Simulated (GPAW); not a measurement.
# GeSe (Pnma) in GPAW: notebook

One crystal, GeSe, is run at these levels: PBEsol; tasks: Wannier functions.

Everything below comes from runs of GPAW 26.7.0. Logs are shortened: lines on timing, memory, paths and dates and some standing lists are left out, and cuts for length are marked. The log counts tension as positive stress, the text compression.

## (1) The structure

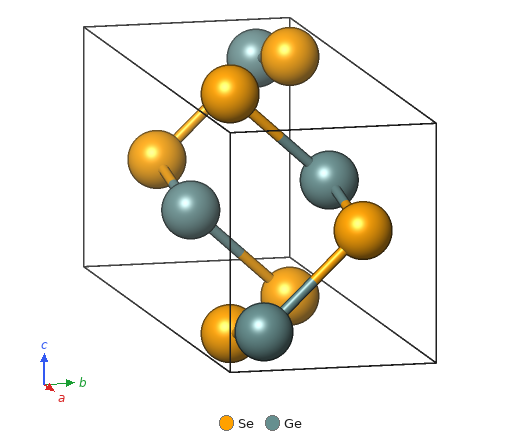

The structure, seen slightly off an axis (selenium orange, germanium teal).

## (2) Wannier functions, PBEsol

File run.py:

```python
import json
import numpy as np
from ase.dft.bandgap import bandgap
from ase.dft.wannier import Wannier
from ase.io import read, write
from ase.units import GPa
from gpaw import GPAW, PW, setup_paths

setup_paths.insert(0, '.')

atoms = read('POSCAR')

calc = GPAW(mode=PW(600),
            xc='PBEsol',
            kpts={'size': (2, 5, 4), 'gamma': True},
            occupations={'name': 'fermi-dirac', 'width': 0.05},
            nbands=37,
            convergence={'density': 1e-05, 'energy': 1e-05},
            mixer={'backend': 'pulay', 'beta': 0.02, 'nmaxold': 8, 'weight': 100.0},
            random=True,
            maxiter=75,
            txt='gpaw.txt')
atoms.calc = calc
energy = atoms.get_potential_energy()
forces = atoms.get_forces()
stress = atoms.get_stress()
calc.write('gs.gpw')
write('result.traj', atoms)
print(f'Energy: {energy:.6f} eV')
print('Forces (eV/A):')
print(forces.round(4))
print('Stress (GPa):', (stress / GPa).round(3))
print('Fermi level:', round(calc.get_fermi_level(), 4), 'eV')
print(f'Gap: {bandgap(calc)[0]:.4f} eV, direct: {bandgap(calc, direct=True)[0]:.4f} eV')

nocc = int(round(calc.get_number_of_electrons() / 2))
full = calc.fixed_density(kpts={'size': (2, 4, 4), 'gamma': True}, symmetry='off', nbands=nocc + 6,
                          convergence={'bands': nocc}, txt='full.txt')
wan, values = None, []
for seed in range(6):  # several starts, since the search can end in a local maximum
    trial = Wannier(nwannier=nocc, calc=full, nbands=nocc, functional='std',
                    initialwannier='random' if seed == 0 else 'random', rng=np.random.RandomState(seed))
    trial.localize(tolerance=1e-6)
    values.append(trial.get_functional_value())
    print(f'start {seed}: functional {values[-1]:.5f}', flush=True)
    if values[-1] == max(values):
        wan = trial
wan.localize(step=0.1, tolerance=1e-8)
wan.translate_all_to_cell((0, 0, 0))
centres, spreads = wan.get_centers(), wan.get_spreads()
for x, s in zip(centres, spreads):
    d = np.linalg.norm(atoms.repeat(3).positions - atoms.cell.sum(0) - x, axis=1)
    print(x.round(4), f'spread {s:.4f} A^2, nearest {atoms[d.argmin() % len(atoms)].symbol} at {d.min():.3f} A')
onsite = wan.get_hopping((0, 0, 0)).diagonal().real
print('On-site energies:', onsite.round(4))
json.dump({'centres': centres.tolist(), 'spreads': spreads.tolist(), 'onsite': onsite.tolist(), 'values': values},
          open('wannier.json', 'w'))
```

File POSCAR:

```
GeSe
1.0
   10.7900000000      0.0000000000      0.0000000000
    0.0000000000      3.8200000000      0.0000000000
    0.0000000000      0.0000000000      4.3800000000
Se Ge
4 4
Direct
    0.1480000000      0.2500000000      0.5030000000
    0.6480000000      0.2500000000      0.9970000000
    0.3520000000      0.7500000000      0.0030000000
    0.8520000000      0.7500000000      0.4970000000
    0.8790000000      0.2500000000      0.1060000000
    0.3790000000      0.2500000000      0.3940000000
    0.6210000000      0.7500000000      0.6060000000
    0.1210000000      0.7500000000      0.8940000000
```

Potentials or basis: PAW data sets generated in the run's folder for this functional, pw.

Launch:

```console
gpaw-setup -f PBEsol Ge Se
OMP_NUM_THREADS=1 python run.py
```

gpaw.txt:

```text
__  _  _
 | _ |_)|_||  |
 |__||  | ||/\| - 26.7.0

Input parameters:
  mode=PW(ecut=600.0),
  convergence={'density': 1e-05, 'energy': 1e-05},
  kpts=MonkhorstPack(size=(2, 5, 4), gamma=True),
  maxiter=75,
  mixer=Pulay(name='pulay', nmaxold=8, beta=0.02, weight=100.0, sigma=0.015, g_ss=None),
  nbands=37,
  occupations=Occupations(name='fermi-dirac', width=0.05),
  random=True,
  xc=XC(name='PBEsol')
Initializing wave functions with random numbers
   .--------------------------.
  /|  Ge                      |
 * |               Se         |
 | |                      Se  |
 | | Se                       |
 | .--------Ge----------------.
 |/                      Ge  /
 *--------------------------*

Atoms  # Å, Bohr magnetons
|   | symbol |        x |        y |        z |    initial magnetic moments |
|---|--------|----------|----------|----------|-----------------------------|
| 0 |     Se | 1.596920 | 0.955000 | 2.203140 | ( 0.0000,  0.0000,  0.0000) |
| 1 |     Se | 6.991920 | 0.955000 | 4.366860 | ( 0.0000,  0.0000,  0.0000) |
| 2 |     Se | 3.798080 | 2.865000 | 0.013140 | ( 0.0000,  0.0000,  0.0000) |
| 3 |     Se | 9.193080 | 2.865000 | 2.176860 | ( 0.0000,  0.0000,  0.0000) |
| 4 |     Ge | 9.484410 | 0.955000 | 0.464280 | ( 0.0000,  0.0000,  0.0000) |
| 5 |     Ge | 4.089410 | 0.955000 | 1.725720 | ( 0.0000,  0.0000,  0.0000) |
| 6 |     Ge | 6.700590 | 2.865000 | 2.654280 | ( 0.0000,  0.0000,  0.0000) |
| 7 |     Ge | 1.305590 | 2.865000 | 3.915720 | ( 0.0000,  0.0000,  0.0000) |

Unit cell  # Å
| periodic |         x |        y |        z |   lengths |    angles |
|----------|-----------|----------|----------|-----------|-----------|
|      yes | 10.790000 | 0.000000 | 0.000000 | 10.790000 | 90.000000 |
|      yes |  0.000000 | 3.820000 | 0.000000 |  3.820000 | 90.000000 |
|      yes |  0.000000 | 0.000000 | 4.380000 |  4.380000 | 90.000000 |

Number of symmetries: 2
Symmetry operations  # r_c * U_cc + t_c -> r_c
|   | kind |            matrix            |
|---|------|------------------------------|
| 0 |  E   |  1, 0, 0,  0, 1, 0,  0, 0, 1 |
| 1 |  i   | -1, 0, 0,  0,-1, 0,  0, 0,-1 |

BZ-sampling:
  Number of BZ points: 40
  Number of IBZ points: 22

  Monkhorst-Pack size: [2, 5, 4]
  Monkhorst-Pack shift: [0.25, 0.0, 0.125]

K-points  # in reciprocal-cell coordinates
|     |                                coordinates |     weight |
|-----|--------------------------------------------|------------|
|   0 | (  0.00000000,   0.00000000,   0.00000000) | 0.02500000 |
|   1 | (  0.00000000,   0.00000000,   0.25000000) | 0.05000000 |
|   2 | (  0.00000000,   0.00000000,   0.50000000) | 0.02500000 |
|   3 | (  0.00000000,   0.20000000,  -0.25000000) | 0.05000000 |
|   4 | (  0.00000000,   0.20000000,   0.00000000) | 0.05000000 |
|   5 | (  0.00000000,   0.20000000,   0.25000000) | 0.05000000 |
|   6 | (  0.00000000,   0.20000000,   0.50000000) | 0.05000000 |
|   7 | (  0.00000000,   0.40000000,  -0.25000000) | 0.05000000 |
|   8 | (  0.00000000,   0.40000000,   0.00000000) | 0.05000000 |
|   9 | (  0.00000000,   0.40000000,   0.25000000) | 0.05000000 |
| ... |                                            |            |
|  21 | (  0.50000000,   0.40000000,   0.50000000) | 0.05000000 |

Plane wave coefficients: 6065
Cutoff: 600.0 eV

Spin-components: 1 (collinear spins)
Bands:           37
Projectors:      40
Spin-degeneracy: 2
Datatype:        complex128

Density:
  Valence electrons: 40.0
  Components: 1
  Grid points: [63 24 25]
  Charge: 0.0  # |e|

Potential:
  Grid points: [63 24 25]

species:
  Se:
    name:    Selenium
    Z:       34.0
    valence: 6
    core:    28
    charge:  0.0  # [|e|]
    compensation charges:
      type: gauss
      rc: 0.27  # [Å]
      lmax: 2
    cutoffs:
      filter: 1.77  # [Å]
      core: 2.67  # [Å]
    projectors
    | kind |    occ | energy [eV] | rcut [Å] |
    |------|--------|-------------|----------|
    |   4s |  2.000 |     -17.281 |    0.847 |
    |   4p |  4.000 |      -6.511 |    1.005 |
    |    s |        |       9.930 |    0.847 |
    |    p |        |      20.700 |    1.005 |
    |    d |        |       0.000 |    0.847 |

    Using partial waves for Se as LCAO basis

  Ge:
    name:    Germanium
    Z:       32.0
    valence: 4
    core:    28
    charge:  0.0  # [|e|]
    compensation charges:
      type: gauss
      rc: 0.32  # [Å]
      lmax: 2
    cutoffs:
      filter: 1.77  # [Å]
      core: 3.42  # [Å]
    projectors
    | kind |    occ | energy [eV] | rcut [Å] |
    |------|--------|-------------|----------|
    |   4s |  2.000 |     -11.738 |    1.005 |
    |   4p |  2.000 |      -3.898 |    1.005 |
    |    s |        |      15.473 |    1.005 |
    |    p |        |      23.314 |    1.005 |
    |    d |        |       0.000 |    1.005 |

    Using partial waves for Ge as LCAO basis

Reference energy: -492456.366173  # eV

eigensolver:
  PPCG
  Converge bands: occupied
  niter=2

density mixing:
  Pulay-Mixer
  Linear mixing parameters: 0.02
  Old densities: 8
  Fourier metric: weight=100.0, sigma=0.015

occupation numbers:
  Fermi-Dirac:
    width: 0.0500  # eV

poisson solver:
  ecut: 4800.0  # eV

xc functional:
  name: PBEsol with 2 nearest neighbor stencil

convergence criteria:
- Maximum integral of absolute [dens]ity change: 1e-05 electrons / valence electron
- Maximum [total energy] change in last 3 cyles: 1e-05 eV / valence electron
- Maximum integral of absolute [eigenst]ate change: 4e-08 eV^2 / valence electron
maximum number of iterations: 75

SCF iterations
|iter     | |      energy | eigst |  dens |
|---------|-|-------------|-------|-------|
|iter:   1| |  265.599732 | +3.26 |       |
|iter:   2| |  -23.331631 | +1.62 | -0.46 |
|iter:   3| |  -37.205120 | -0.03 | -1.18 |
|iter:   4| |  -37.377138 | -1.82 | -1.10 |
|iter:   5| |  -37.179018 | -3.05 | -1.10 |
|iter:   6| |  -37.214895 | -1.95 | -1.19 |
|iter:   7| |  -36.956466 | -2.41 | -1.32 |
|iter:   8| |  -37.041645 | -2.78 | -1.58 |
|iter:   9| |  -36.946863 | -2.67 | -1.54 |
|iter:  10| |  -36.944741 | -4.69 | -1.98 |
|iter:  11| |  -36.939479 | -4.37 | -2.08 |
|iter:  12| |  -36.938092 | -5.07 | -2.33 |
|iter:  13| |  -36.937576 | -4.99 | -2.52 |
|iter:  14| |  -36.937571 | -6.95 | -3.15 |
|iter:  15| |  -36.937607c| -6.17 | -3.15 |
|iter:  16| |  -36.937607c| -7.70c| -3.60 |
|iter:  17| |  -36.937613c| -6.95 | -3.61 |
|iter:  18| |  -36.937613c| -7.66c| -4.09 |
|iter:  19| |  -36.937613c| -8.21c| -4.28 |
|iter:  20| |  -36.937613c| -8.02c| -4.29 |
|iter:  21| |  -36.937613c| -8.75c| -4.76 |
|iter:  22| |  -36.937613c| -9.22c| -4.78 |
|iter:  23| |  -36.937613c| -9.71c| -4.90 |
|iter:  24| |  -36.937613c| -9.49c| -4.98 |
|iter:  25| |  -36.937613c| -9.86c| -5.04c|

Converged in 25 steps
Energy contributions relative to reference atoms: (reference = -492456.366173)

Energy contributions:
  Kinetic:          55.975606
  Coulomb:         -55.494010
  Zero:             -0.056034
  External:          0.000000
  Xc:              -37.363147
  Entropy:          -0.000055
  Spinorbit:         0.000000
  ----------------------------
  Free energy:     -36.937641
  Extrapolated:    -36.937613

dipole moment: (0.001504, 0.000532, 0.000610)  # |e|*Ang

Fermi level: 6.247
Eigenvalues  # (at kpt = [0.000, 0.000, 0.000])
| band index |      eig [eV] | occ [0-2] |
|------------|---------------|-----------|
|          0 |        -8.667 |     2.000 |
|        ... |               |           |
|         12 |         2.559 |     2.000 |
|         13 |         3.024 |     2.000 |
|         14 |         3.935 |     2.000 |
|         15 |         4.113 |     2.000 |
|         16 |         4.660 |     2.000 |
|         17 |         4.892 |     2.000 |
[... 8 lines left out ...]
|         26 |         9.460 |     0.000 |
|         27 |        10.247 |     0.000 |
|        ... |               |           |
|         36 |        13.600 |     0.000 |

Gap: 0.670 eV
Transition (v -> c):
  (s=0, k=0, n=19, [0.00, 0.00, 0.00]) -> (s=0, k=0, n=20, [0.00, 0.00, 0.00])
No difference between direct/indirect transitions

Forces  # eV/Ang
|        x |        y |        z |
|----------|----------|----------|
| -0.19637 | -0.00026 |  0.00381 |  # Se   0
| -0.19679 | -0.00019 | -0.00377 |  # Se   1
|  0.19679 |  0.00019 |  0.00377 |  # Se   2
|  0.19637 |  0.00026 | -0.00381 |  # Se   3
|  0.10814 | -0.00008 |  0.00396 |  # Ge   4
|  0.10820 | -0.00013 | -0.00374 |  # Ge   5
| -0.10820 |  0.00013 |  0.00374 |  # Ge   6
| -0.10814 |  0.00008 | -0.00396 |  # Ge   7

Stress tensor  # eV/Ang^3
|         x |         y |         z |
|-----------|-----------|-----------|
| -0.004266 |  0.000000 |  0.000001 |
|  0.000000 |  0.000025 | -0.000001 |
|  0.000001 | -0.000001 |  0.007260 |

# Writing to gs.gpw (mode='')
```

It took 5 min on 1 thread of Arm Neoverse V2, shared host; peak memory 0.5 GiB.

What came out:

| Quantity | Value |
| --- | --- |
| Free energy | -36.9376 eV |
| Pressure | -0.2 GPa |
| Largest force | 0.197 eV/Å |
| Band gap on the k mesh | 0.67 eV, direct |
| Total Wannier spread | 45.12 Å² over 20 functions |

Forces on the atoms (eV/Å):
```
Se  -0.196  0.000  0.004
Se  -0.197  0.000 -0.004
Se   0.197  0.000  0.004
Se   0.196  0.000 -0.004
Ge   0.108  0.000  0.004
Ge   0.108  0.000 -0.004
Ge  -0.108  0.000  0.004
Ge  -0.108  0.000 -0.004
```

Stress tensor (GPa, compression positive):
```
 0.68  0.00  0.00
 0.00  0.00  0.00
 0.00  0.00 -1.16
```

Wannier centres (Å) and spreads (Å²):
| function | x | y | z | spread |
| --- | --- | --- | --- | --- |
| 1 | 1.534 | 0.317 | 2.735 | 2.188 |
| 2 | 1.534 | 1.593 | 2.736 | 2.189 |
| 3 | 6.431 | 2.865 | 2.440 | 2.634 |
| 4 | 6.929 | 1.593 | 3.835 | 2.188 |
| 5 | 3.860 | 3.502 | 0.547 | 2.191 |
| 6 | 2.960 | 2.865 | 4.230 | 2.040 |
| 7 | 3.861 | 2.227 | 0.545 | 2.189 |
| 8 | 9.754 | 0.955 | 0.250 | 2.634 |
| 9 | 1.036 | 2.865 | 4.130 | 2.634 |
| 10 | 9.501 | 2.867 | 2.608 | 2.226 |
| 11 | 6.684 | 0.954 | 0.418 | 2.227 |
| 12 | 7.830 | 0.955 | 0.149 | 2.041 |
| 13 | 8.355 | 2.865 | 2.339 | 2.041 |
| 14 | 2.435 | 0.955 | 2.041 | 2.041 |
| 15 | 1.289 | 0.955 | 1.772 | 2.227 |
| 16 | 9.255 | 3.501 | 1.643 | 2.192 |
| 17 | 9.257 | 2.226 | 1.646 | 2.187 |
| 18 | 6.929 | 0.318 | 3.834 | 2.189 |
| 19 | 4.107 | 2.866 | 3.962 | 2.225 |
| 20 | 4.359 | 0.955 | 1.940 | 2.634 |

Caveat: an odd mesh through Γ misses points on the zone boundary, where band edges often lie. PBEsol gaps usually lie below the measured ones, often by a third to a half.

(Continued in part 2 of 2.)
